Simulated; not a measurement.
Geometry relaxation, with input and output: TiAl (part 2 of 2)

Continued. System: TiAl (slab, 16 atoms in the cell). Method: DFT r2SCAN, scalar-relativistic, plane waves, PAW, no spin polarisation; cutoff 500 eV, 5×5×1 k-mesh, Gaussian smearing of 0.1 eV. The structure derives from an entry of the Crystallography Open Database. The input holds or restrains some coordinates. It belongs to a series of runs on one base structure; here: clean slab, lower half held.

Geometry of the input (Å; fractional positions):
```
5.6211  0.0000  0.0000
0.0000  5.6211  0.0000
0.0000  0.0000  23.0975
Al 0.2500  0.2500  0.3680
Al 0.2500  0.7500  0.3680
Al 0.7500  0.2500  0.3680
Al 0.7500  0.7500  0.3680
Ti 0.0000  0.0000  0.4560
Ti 0.0000  0.5000  0.4560
Ti 0.5000  0.0000  0.4560
Ti 0.5000  0.5000  0.4560
Al 0.2500  0.2500  0.5440
Al 0.2500  0.7500  0.5440
Al 0.7500  0.2500  0.5440
Al 0.7500  0.7500  0.5440
Ti 0.0000  0.0000  0.6320
Ti 0.0000  0.5000  0.6320
Ti 0.5000  0.0000  0.6320
Ti 0.5000  0.5000  0.6320
```

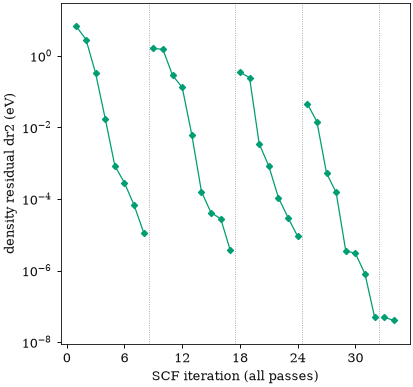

Convergence of the self-consistent field: density residual dr2 against the SCF iteration. Dotted lines part the SCF passes that the log prints in full.

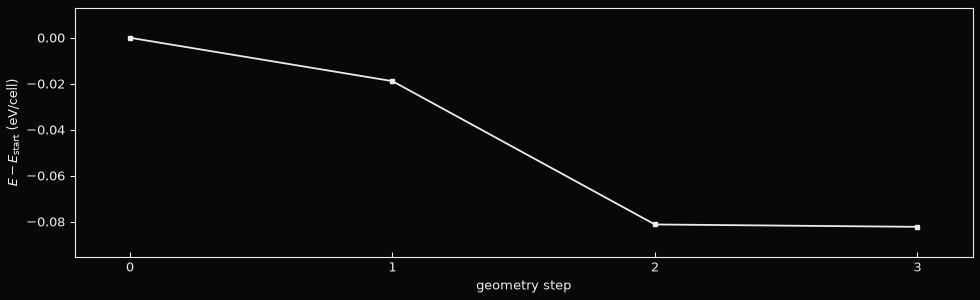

Progress of the restrained relaxation, step by step (the first geometry is step 0 here and step 1 in the log).

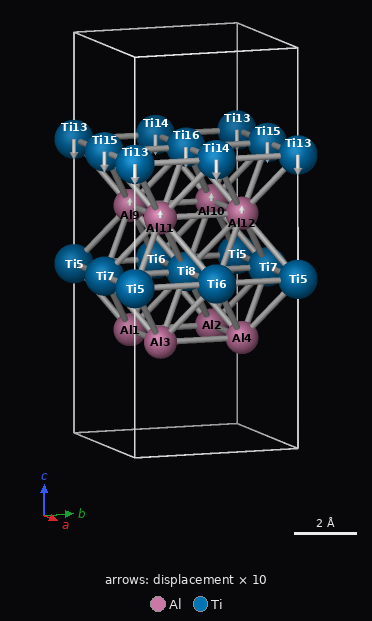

The starting structure with the displacements as white arrows, magnified 10 times (ball-and-stick view of the cell of the calculation, with the vacuum cut short, seen slightly off an axis). After 3 geometry steps the energy has fallen by 82.2 meV per cell of the calculation. Largest force component left free by the constraints: 0.48 eV/Å at the start, 0.006 eV/Å at the end. The largest moves, 0.068 Å, are those of Ti13, Ti14, Ti15 and Ti16. By element the largest moves are Ti 0.068 Å, Al 0.026 Å. The cell doesn't change. Among the contacts that change: Al10–Ti13 2.843 → 2.776 Å, Ti5–Al10 2.843 → 2.861 Å. (Atoms are counted from 1 in the order of the input.)

```
SCF converged after 2 iterations
Free energy (F): -24356.263637 eV
Harris-Foulkes:  -24356.263637 eV  (|F-HF|=2.92e-8)
Internal energy: -24356.152633 eV  (E = F + TS)
E sigma→0 (E₀):  -24356.208135 eV
Entropy (-TS):   -0.111004 eV (-6.938 meV/atom)
Fermi energy:    1.208517 eV
Dipole field:    D = -0.007872 V/Å  (p = -0.031749 e·Å, saw-weighted, corrected)
Work function:   Φ+ = 4.5398 eV   Φ− = 4.3579 eV
Levels:          The Fermi level and band energies are counted from a zero that moves with the ramp; work functions are not
--- Per-component energies (eV) ---
  E_band       = -2603.806726
  E_kinetic    = 2358.512678
  E_local      = -79611.647643  (includes V_loc(G=0)·N_el)
  E_nonlocal   = 146.223955
  E_hartree    = 38597.946597
  E_xc         = -1029.281051
  E_vxc        = -1301.181760  (∫ρ·V_xc dr)
  E_paw        = -12243.780996  (= ΣΔE_a)
  E_vpaw       = -1475.282639  (= ΣTr[D̂ρ^β])
  E_aug_tail   = 0.000731  (compensation charges beyond the density's cutoff)
  E_vtau       = 83.107351  (kinetic-family band-sum trace: ∫τ·v_τ [+ j·A + Jᵃ·Aᵃ] dr)
  E_efield     = 0.000125  (sawtooth field / dipole correction)
  E_vefield    = 0.552935  (∫n·V_field dr)
  E_ewald      = 27428.381493
  E_core_change = -2.508522  (= ΣΔE_core)
  E_smearing   = -0.111004  (= −TS)
  E_closure    = 0.000000  (closes the sum)
  Σ components = -24356.263637   (vs F -24356.263637, Δ=0.00e0)
--- Forces (eV/Å), atoms counted from 1 ---
  atom   1  Al    -0.00000000    -0.00000000     0.47930655
  atom   2  Al    -0.00000000     0.00000000     0.47930655
  atom   3  Al    -0.00000000     0.00000000     0.47930655
  atom   4  Al    -0.00000000     0.00000000     0.47930655
  atom   5  Ti    -0.00000000     0.00000000    -0.46936781
  atom   6  Ti    -0.00000000    -0.00000000    -0.46936781
  atom   7  Ti    -0.00000000    -0.00000000    -0.46936781
  atom   8  Ti    -0.00000000    -0.00000000    -0.46936781
  atom   9  Al     0.00000000     0.00000000    -0.00613518
  atom  10  Al    -0.00000000     0.00000000    -0.00613518
  atom  11  Al    -0.00000000    -0.00000000    -0.00613518
  atom  12  Al     0.00000000    -0.00000000    -0.00613518
  atom  13  Ti    -0.00000000     0.00000000    -0.00379612
  atom  14  Ti    -0.00000000    -0.00000000    -0.00379612
  atom  15  Ti     0.00000000     0.00000000    -0.00379612
  atom  16  Ti     0.00000000     0.00000000    -0.00379612
  max |Σ_I F_I| component: 2.98e-5 eV/Å
--- Band table (eV; the first three rows and the last of 6) ---
  k-point 0: bands = ["-58.0864", "-58.0229", "-58.0229", "-57.9618", "-57.8083", "-57.7437", "-57.7437", "-57.6817", "-33.4549", "-33.4548", "-33.4548", "-33.3934", "-33.3934", "-33.3832", "-33.3832", "-33.3375", "-33.2100", "-33.1793", "-33.1793", "-33.1437", "-33.1437", "-33.1055", "-33.1055", "-33.0841", "-32.9448", "-32.9448", "-32.9004", "-32.9004", "-32.6574", "-32.6574", "-32.6126", "-32.6126", "-8.0824", "-7.0947", "-3.9062", "-3.9062", "-3.6794", "-3.3228", "-3.3228", "-3.2147", "-3.2147", "-2.2019", "-2.2019", "-1.8500", "-1.8036", "-1.2929", "-0.9341", "-0.9341", "-0.4776", "-0.4776", "0.1984", "0.1984", "0.2195", "0.2643", "0.2643", "0.3349", "0.5710", "0.8082", "0.8082", "1.1998", "1.2356", "1.3606", "1.3606", "1.6346", "1.6346", "1.7688", "2.1163", "2.1163", "2.7559", "2.8917", "2.8917", "3.0880", "3.0880", "3.2304", "3.2304", "3.3115"]
  k-point 1: bands = ["-58.0804", "-58.0290", "-58.0171", "-57.9677", "-57.8022", "-57.7499", "-57.7378", "-57.6876", "-33.4491", "-33.4480", "-33.4081", "-33.3986", "-33.3901", "-33.3881", "-33.3436", "-33.3375", "-33.2037", "-33.1723", "-33.1501", "-33.1381", "-33.1308", "-33.1126", "-33.0898", "-33.0596", "-32.9948", "-32.9476", "-32.9405", "-32.9046", "-32.7087", "-32.6609", "-32.6532", "-32.6169", "-7.8802", "-6.9128", "-5.0797", "-4.3622", "-3.7566", "-3.4585", "-3.1334", "-3.0686", "-2.0974", "-2.0530", "-1.8612", "-1.6122", "-1.5307", "-1.2655", "-1.1596", "-0.8226", "-0.7744", "-0.4598", "-0.3050", "0.1221", "0.2743", "0.3054", "0.4407", "0.4844", "0.5548", "0.6148", "1.0573", "1.1348", "1.1899", "1.3282", "1.3560", "1.6016", "1.7165", "1.7661", "1.9361", "2.1886", "2.8636", "2.8743", "2.9339", "2.9801", "3.1079", "3.2073", "3.2476", "3.2677"]
  k-point 2: bands = ["-58.0646", "-58.0450", "-58.0019", "-57.9830", "-57.7861", "-57.7661", "-57.7224", "-57.7032", "-33.4338", "-33.4302", "-33.4149", "-33.4081", "-33.3742", "-33.3570", "-33.2818", "-33.2193", "-33.1872", "-33.1667", "-33.1539", "-33.1311", "-33.1243", "-33.1232", "-33.1048", "-33.0701", "-33.0025", "-32.9383", "-32.9295", "-32.9157", "-32.8413", "-32.7861", "-32.6420", "-32.6282", "-7.2857", "-6.3754", "-6.3326", "-5.5069", "-3.3298", "-2.8341", "-2.7083", "-2.6528", "-2.5979", "-2.0599", "-1.9280", "-1.8327", "-1.6399", "-1.0943", "-1.0422", "-0.6521", "-0.5278", "-0.4869", "-0.3227", "0.2855", "0.2939", "0.3613", "0.5901", "0.6104", "0.6717", "0.6955", "1.0559", "1.1804", "1.3591", "1.5391", "1.6435", "1.6963", "1.7350", "1.7816", "1.8327", "2.2103", "2.5503", "2.5699", "2.6162", "2.6688", "2.6854", "2.8206", "3.1541", "3.3640"]
  k-point 5: bands = ["-58.0430", "-58.0236", "-58.0236", "-58.0045", "-57.7642", "-57.7445", "-57.7445", "-57.7251", "-33.4134", "-33.3950", "-33.3950", "-33.3772", "-33.2606", "-33.2606", "-33.2478", "-33.2342", "-33.1652", "-33.1454", "-33.1454", "-33.1263", "-33.1127", "-33.0987", "-33.0887", "-33.0887", "-32.9808", "-32.9808", "-32.9680", "-32.9532", "-32.8298", "-32.8148", "-32.8049", "-32.8049", "-6.5190", "-5.6675", "-5.6047", "-5.6047", "-4.8131", "-4.8131", "-4.7451", "-3.9823", "-2.0908", "-1.3673", "-1.3673", "-0.9736", "-0.4804", "-0.0840", "-0.0840", "-0.0174", "0.0860", "0.0860", "0.1197", "0.6895", "0.6895", "0.7361", "0.8079", "0.9935", "1.0093", "1.1301", "1.1301", "1.1476", "1.2531", "1.4393", "1.5415", "1.5415", "1.7936", "1.8235", "1.8235", "2.0845", "2.1860", "2.3638", "2.3638", "2.4382", "2.4382", "2.4749", "2.5646", "2.6348"]
--- Relaxed structure (4 steps of the walk, 4 accepted, 0 SCFs on fresh bases) ---
  F+E_penalty+E_count = -24356.26363708 eV   max|allowed force component| = 5.994e-3 eV/Å
  atoms:
    - { symbol: Al, position: [0.25, 0.25, 0.3680051774] }
    - { symbol: Al, position: [0.25, 0.75, 0.3680051774] }
    - { symbol: Al, position: [0.75, 0.25, 0.3680051774] }
    - { symbol: Al, position: [0.75, 0.75, 0.3680051774] }
    - { symbol: Ti, position: [0.0, 0.0, 0.4560017258] }
    - { symbol: Ti, position: [0.0, 0.5, 0.4560017258] }
    - { symbol: Ti, position: [0.5, 0.0, 0.4560017258] }
    - { symbol: Ti, position: [0.5, 0.5, 0.4560017258] }
    - { symbol: Al, position: [0.25, 0.25, 0.5451163867611776] }
    - { symbol: Al, position: [0.25, 0.75, 0.5451163867611776] }
    - { symbol: Al, position: [0.75, 0.25, 0.5451163867611776] }
    - { symbol: Al, position: [0.75, 0.75, 0.5451163867611776] }
    - { symbol: Ti, position: [-3.577157541709645e-88, 9.850429185768027e-34, 0.6290455493037501] }
    - { symbol: Ti, position: [1.1991826834848033e-34, 0.5, 0.6290455493037501] }
    - { symbol: Ti, position: [0.5, -2.569677178896007e-34, 0.6290455493037501] }
    - { symbol: Ti, position: [0.5, 0.5, 0.6290455493037501] }
```

**Trajectory as extended XYZ (Å, eV, eV/Å), 4 frames, from step=1 to step=4**
```
16
Lattice="5.6211 0.0000 0.0000 0.0000 5.6211 0.0000 0.0000 0.0000 23.0975" Properties=species:S:1:pos:R:3:forces:R:3 step=1 energy=-24356.18139
Al    1.4053    1.4053    8.5000    0.0000   0.0000   0.4879
Al    1.4053    4.2158    8.5000    0.0000   0.0000   0.4879
Al    4.2158    1.4053    8.5000    0.0000   0.0000   0.4879
Al    4.2158    4.2158    8.5000    0.0000   0.0000   0.4879
Ti    0.0000    0.0000   10.5325    0.0000   0.0000  -0.5738
Ti    0.0000    2.8106   10.5325    0.0000   0.0000  -0.5738
Ti    2.8106    0.0000   10.5325    0.0000   0.0000  -0.5738
Ti    2.8106    2.8106   10.5325    0.0000   0.0000  -0.5738
Al    1.4053    1.4053   12.5650    0.0000   0.0000   0.4838
Al    1.4053    4.2158   12.5650    0.0000   0.0000   0.4838
Al    4.2158    1.4053   12.5650    0.0000   0.0000   0.4838
Al    4.2158    4.2158   12.5650    0.0000   0.0000   0.4838
Ti    0.0000    0.0000   14.5975    0.0000   0.0000  -0.3983
Ti    0.0000    2.8106   14.5975    0.0000   0.0000  -0.3983
Ti    2.8106    0.0000   14.5975    0.0000   0.0000  -0.3983
Ti    2.8106    2.8106   14.5975    0.0000   0.0000  -0.3983
16
Lattice="5.6211 0.0000 0.0000 0.0000 5.6211 0.0000 0.0000 0.0000 23.0975" Properties=species:S:1:pos:R:3:forces:R:3 step=2 energy=-24356.20026
Al    1.4053    1.4053    8.5000    0.0000   0.0000   0.4695
Al    1.4053    4.2158    8.5000    0.0000   0.0000   0.4695
Al    4.2158    1.4053    8.5000    0.0000   0.0000   0.4695
Al    4.2158    4.2158    8.5000    0.0000   0.0000   0.4695
Ti    0.0000    0.0000   10.5325    0.0000   0.0000  -0.4018
Ti    0.0000    2.8106   10.5325    0.0000   0.0000  -0.4018
Ti    2.8106    0.0000   10.5325    0.0000   0.0000  -0.4018
Ti    2.8106    2.8106   10.5325    0.0000   0.0000  -0.4018
Al    1.4053    1.4053   12.6073    0.0000   0.0000  -0.4681
Al    1.4053    4.2158   12.6073    0.0000   0.0000  -0.4681
Al    4.2158    1.4053   12.6073    0.0000   0.0000  -0.4681
Al    4.2158    4.2158   12.6073    0.0000   0.0000  -0.4681
Ti    0.0000    0.0000   14.4669    0.0000   0.0000   0.4002
Ti    0.0000    2.8106   14.4669    0.0000   0.0000   0.4002
Ti    2.8106    0.0000   14.4669    0.0000   0.0000   0.4002
Ti    2.8106    2.8106   14.4669    0.0000   0.0000   0.4002
16
Lattice="5.6211 0.0000 0.0000 0.0000 5.6211 0.0000 0.0000 0.0000 23.0975" Properties=species:S:1:pos:R:3:forces:R:3 step=3 energy=-24356.26261
Al    1.4053    1.4053    8.5000    0.0000   0.0000   0.4748
Al    1.4053    4.2158    8.5000    0.0000   0.0000   0.4748
Al    4.2158    1.4053    8.5000    0.0000   0.0000   0.4748
Al    4.2158    4.2158    8.5000    0.0000   0.0000   0.4748
Ti    0.0000    0.0000   10.5325    0.0000   0.0000  -0.4800
Ti    0.0000    2.8106   10.5325    0.0000   0.0000  -0.4800
Ti    2.8106    0.0000   10.5325    0.0000   0.0000  -0.4800
Ti    2.8106    2.8106   10.5325    0.0000   0.0000  -0.4800
Al    1.4053    1.4053   12.5869    0.0000   0.0000  -0.0449
Al    1.4053    4.2158   12.5869    0.0000   0.0000  -0.0449
Al    4.2158    1.4053   12.5869    0.0000   0.0000  -0.0449
Al    4.2158    4.2158   12.5869    0.0000   0.0000  -0.0449
Ti    0.0000    0.0000   14.5140    0.0000   0.0000   0.0506
Ti    0.0000    2.8106   14.5140    0.0000   0.0000   0.0506
Ti    2.8106    0.0000   14.5140    0.0000   0.0000   0.0506
Ti    2.8106    2.8106   14.5140    0.0000   0.0000   0.0506
16
Lattice="5.6211 0.0000 0.0000 0.0000 5.6211 0.0000 0.0000 0.0000 23.0975" Properties=species:S:1:pos:R:3:forces:R:3 step=4 energy=-24356.26364
Al    1.4053    1.4053    8.5000    0.0000   0.0000   0.4793
Al    1.4053    4.2158    8.5000    0.0000   0.0000   0.4793
Al    4.2158    1.4053    8.5000    0.0000   0.0000   0.4793
Al    4.2158    4.2158    8.5000    0.0000   0.0000   0.4793
Ti    0.0000    0.0000   10.5325    0.0000   0.0000  -0.4694
Ti    0.0000    2.8106   10.5325    0.0000   0.0000  -0.4694
Ti    2.8106    0.0000   10.5325    0.0000   0.0000  -0.4694
Ti    2.8106    2.8106   10.5325    0.0000   0.0000  -0.4694
Al    1.4053    1.4053   12.5908    0.0000   0.0000  -0.0060
Al    1.4053    4.2158   12.5908    0.0000   0.0000  -0.0060
Al    4.2158    1.4053   12.5908    0.0000   0.0000  -0.0060
Al    4.2158    4.2158   12.5908    0.0000   0.0000  -0.0060
Ti    0.0000    0.0000   14.5294    0.0000   0.0000  -0.0038
Ti    0.0000    2.8106   14.5294    0.0000   0.0000  -0.0038
Ti    2.8106    0.0000   14.5294    0.0000   0.0000  -0.0038
Ti    2.8106    2.8106   14.5294    0.0000   0.0000  -0.0038
```

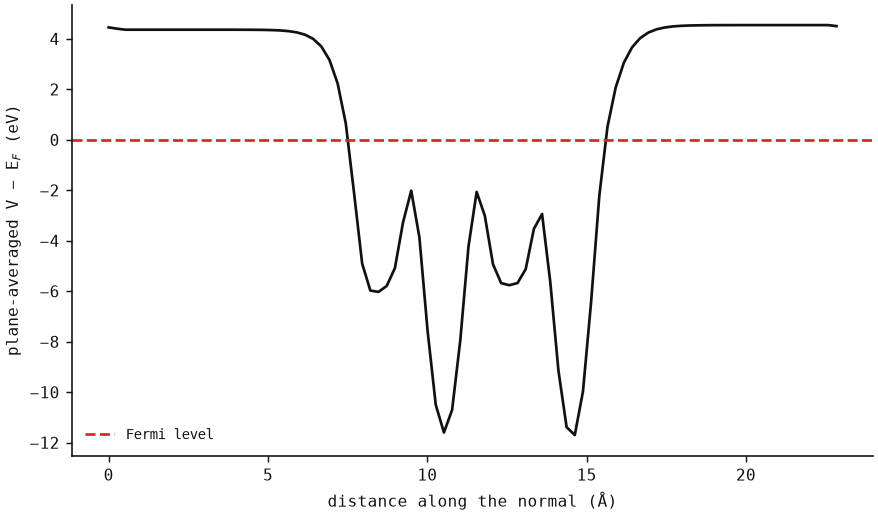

Plane average of the electrostatic potential energy of an electron across the cell, from the Fermi level. The vacuum level lies 4.54 eV above the Fermi level on the upper side and 4.36 eV on the lower.

Run time: a run of the r2SCAN relaxation behind this (16 atoms in its input) took 2.9 min of wall time on 2 threads of AMD EPYC 7B13 (Zen 3), with a peak memory of 2.3 GiB. The command was `dft run input.yaml --threads 2 --pin off --max-ram 5120MiB --backend cpu --events-out ev --progress --plain --runs-dir out`. The host was shared, and the program was a development build.
